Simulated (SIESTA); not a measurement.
System: Ge, space group Fd-3m (No. 227).

The given structure:
```
CELL_PARAMETERS angstrom
0.00000 2.82891 2.82891
2.82891 0.00000 2.82891
2.82891 2.82891 0.00000
ATOMIC_POSITIONS crystal
Ge 0.75000 0.75000 0.75000
Ge 0.50000 0.50000 0.50000
```

Calculation (SIESTA 5.4.2): DFT in numerical atomic orbitals with pseudopotentials, no spin polarisation; energies at scaled volumes of the given cell, shape and fractions fixed, counted from the fit's minimum, third-order Birch-Murnaghan fit. Level: PBEsol.

k mesh 8×8×8; occupations Fermi–Dirac; smearing width 0.05 eV; potentials PseudoDojo 0.4 standard, converted to PSML, two zetas on semicore shells; program settings basis DZP, mesh cutoff 800 Ry.

What does the calculation give for the energy and pressure against volume? The volume takes the values 21.28, 21.73, 22.19, 22.64, 23.09, 23.54, 24.00 Å³/atom.

A third-order Birch–Murnaghan fit gives V0 = 23.19 Å³/atom, B0 = 67.2 GPa and B′ = 4.1. The energy is 38.36 meV/atom at volume 21.28 Å³/atom and 5.62 meV/atom at 24.00 Å³/atom; the lowest computed point is at volume 23.09 Å³/atom (0.02 meV/atom). The pressure falls from 7.20 GPa at volume 21.28 Å³/atom to −2.20 GPa at 24.00 Å³/atom, and changes sign near 23.23 Å³/atom.

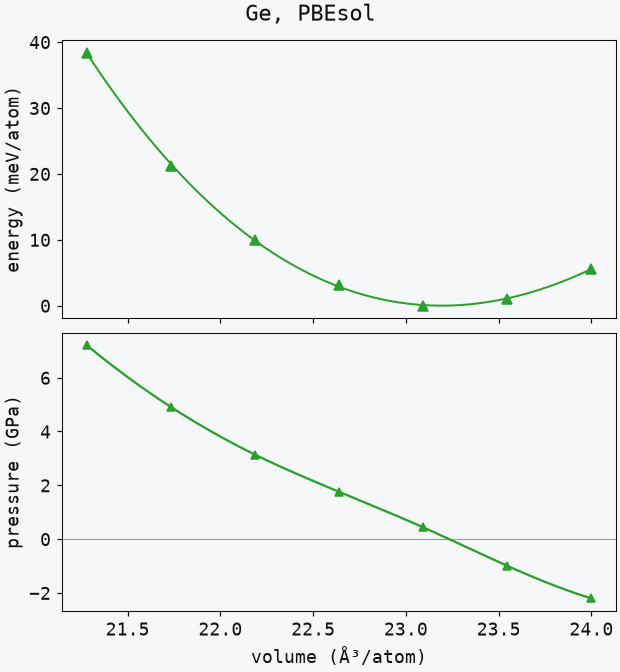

Note: mulliken charges mean little with such far-reaching orbitals.

A run of the PBEsol equation of state behind this (2 atoms in its input) took 6.8 min on one thread of Arm Neoverse V1. The host was shared with other jobs, which can slow a run.
